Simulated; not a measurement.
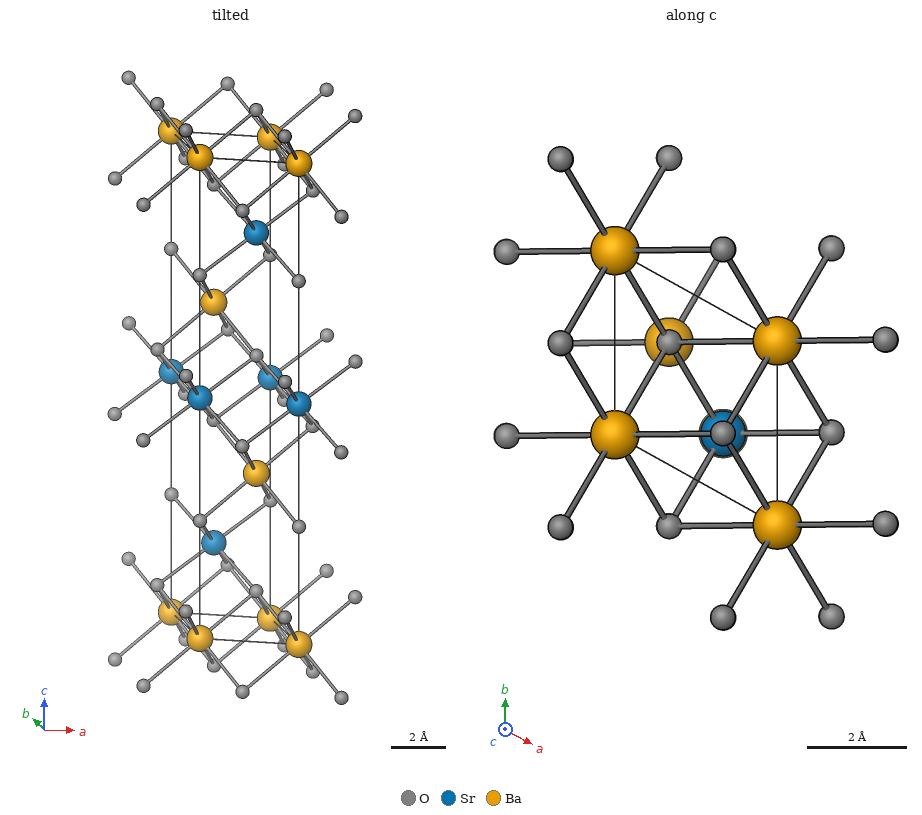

The figure gives a ball-and-stick picture of the atoms, viewed slightly off an axis and along the c axis. The wireframe shows the drawn cell (a repeat of the simulation cell). Some atoms of the next cells are drawn as well.

BaSrO2, a = 3.776 Å, b = 3.741 Å, c = 18.620 Å, α = 90.00°, β = 90.00°, γ = 119.07°. Strictly the space group is P-1 (No. 2, within 0.01 Å). It is a distorted form of a rhombohedral (trigonal R) structure, space group R-3m (No. 166) within 0.25 Å: α-NaFeO₂ type. It goes back to a structure listed in the Materials Project. The cell was then strained or its atoms displaced on purpose. It went into a calculation with the program.

This one geometry was computed with an electronic-structure code (DFT, plane waves, PAW) at three levels of theory: HSE06, PBE and r2SCAN. It was relaxed with r2SCAN and then strained.

> Which level gives the highest pressure at this volume, and what does that say about its equilibrium volume?

Highest: PBE (1.5 GPa), which points to the largest equilibrium volume. Lowest, with the smallest volume: HSE06 (-0.4 GPa) and r2SCAN (0.0 GPa). Levels within 0.5 GPa of each other can't be told apart.

> How does the band gap change with the level of theory?

PBE: a gap of 2.61 eV, indirect; r2SCAN: a gap of 3.00 eV, indirect; HSE06: a gap of 3.97 eV, indirect.

> Collect the results in a table.

| level | cutoff (eV) | k-mesh of the run's cell | gap (eV) | pressure (GPa) |
| --- | --- | --- | --- | --- |
| HSE06 | 420 | 6×6×6 | 3.97 | -0.4 |
| PBE | 420 | 8×8×8 | 2.61 | 1.5 |
| r2SCAN | 500 | 8×8×8 | 3.00 | 0.0 |

Gaps are taken on the k-mesh or band path of each run.

Wall times with 4 atoms in the input: PBE single point, 8 s; r2SCAN single point, 17 s; HSE06 single point, 5.4 min. They ran on 4 threads of Intel Xeon at 2.7 GHz. Launch command: `dft run input.yaml --threads 4 --pin off --max-ram 4608MiB --backend cpu --events-out ev --progress --plain --runs-dir out`. Each time covers all that its run computed. The hosts were shared, so the times are rough. The program was a development build.
